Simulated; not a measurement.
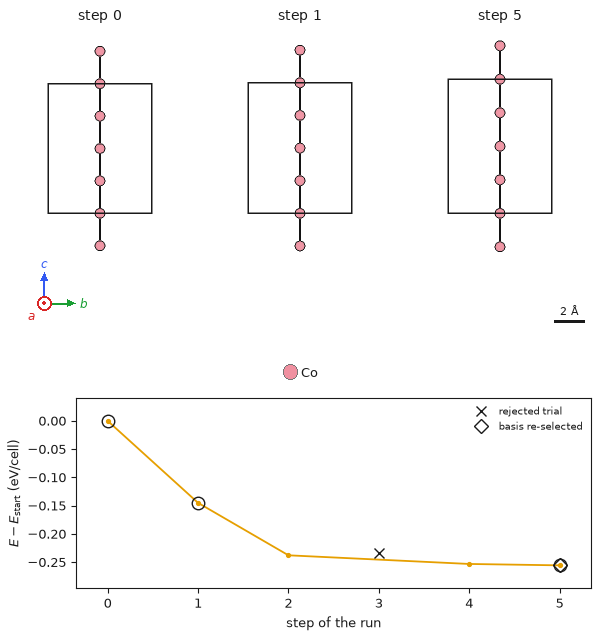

Frames of a relaxation of a wire of composition Co, marked on the history of the run. The picture is a ball-and-stick view of the 2 repeat of the cell, with the vacuum cut short, seen along the a axis.

Case: ladder chain of atoms.

The calculation used DFT PBE, scalar-relativistic, plane waves, PAW. Settings: plane-wave cutoff 420 eV; k-point mesh 1 × 1 × 15; occupations gaussian; smearing width 0.05 eV; collinear spin; cell relaxed at fixed a, b, alpha, beta, gamma; force threshold 0.01 eV/Å; at most 45 steps.

**What happens along the run?**

The energy falls by 0.256 eV per cell of the calculation in 3 accepted moves (5 points after the start). Largest force component: 1 eV/Å at the start, 0.0013 eV/Å at the end. The line search rejected the trial step at point 3 of the run, counted from 0. The SCF was repeated once at an unchanged geometry on a basis and grid sized afresh for the cell, which shifted the energy by 2.5 meV per cell of the calculation at most. The largest moves relative to the structure's centre, 0.091 Å, are those of Co atoms. Along the periodic axis the drawn cell goes c 8.759 → 9.060 Å (+3.4 %). Among the contacts that change: Co–Co 2.299 → 2.117 Å, Co–Co 2.190 → 2.265 Å. Energy changes below include the shifts from bases selected anew. From step 0 to 1: Co atoms move most (0.04 Å), energy −0.145 eV per cell of the calculation. From step 1 to 5: Co atoms move most (0.05 Å), energy −0.111 eV per cell of the calculation.

Limits of the set-up: the k-point mesh may be coarse for a cell with partly filled bands.

The PBE cell relaxation behind this (4 atoms in its input) took 1.9 min of wall time on 2 threads of Arm Neoverse V1. Command: `dft run input.yaml --threads 2 --pin off --max-ram 5120MiB --backend cpu --events-out ev --progress --plain --runs-dir out`. The host was shared with other jobs. The program was a development build.
